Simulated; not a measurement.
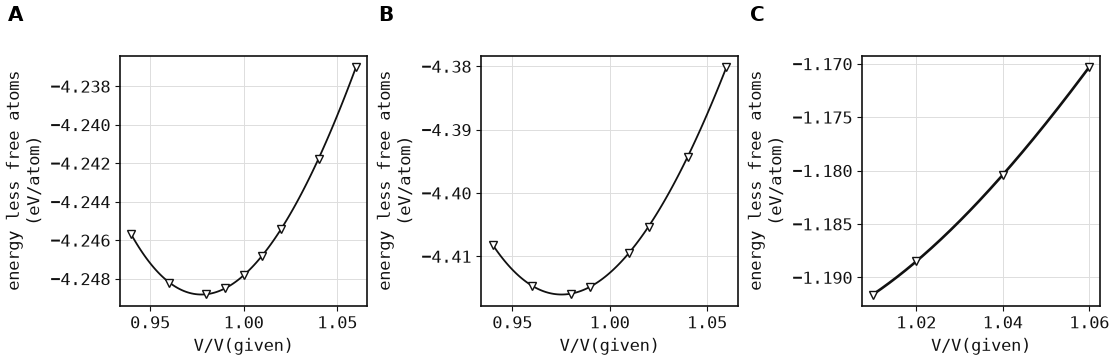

Each panel shows the energy less free atoms against V/V(given) for one of these solids: Cd, P6_3/mmc (No. 194), 21.6 Å³/atom; KF, Fm-3m (No. 225), 19.1 Å³/atom; ScAg, Pm-3m (No. 221), 19.9 Å³/atom.

How it was computed, with an electronic-structure code: periodic Kohn-Sham DFT of a crystal at fixed atoms, scaled to the stated factor times the given cell; pressure positive in compression, energy less spherical unpolarised free atoms. Level: PBEsol.

### Which panel belongs to which solid?

A is KF (energy less free atoms from −4.2488 eV/atom to −4.2370 eV/atom, V0 18.68 Å³/atom, B0 33.6 GPa); B is ScAg (energy less free atoms from −4.4159 eV/atom to −4.3801 eV/atom, V0 19.37 Å³/atom, B0 92.1 GPa); C is Cd (energy less free atoms from −1.1916 eV/atom to −1.1703 eV/atom).

For Cd, limits of the calculation: the volumes run don't bracket the minimum of the energy, so any equilibrium value is extrapolated; the atomic fractions, and in a volume scan the shape, are frozen while scaling, which makes layered, chain and framework solids too stiff.

Time and hardware: 21 timed runs behind this (inputs of 2 atoms) needed 5.1 to 30 s of wall time each (median 13 s), on one thread of various Arm Neoverse and Intel Xeon processors. The hosts were shared with other jobs. The program was a development build.
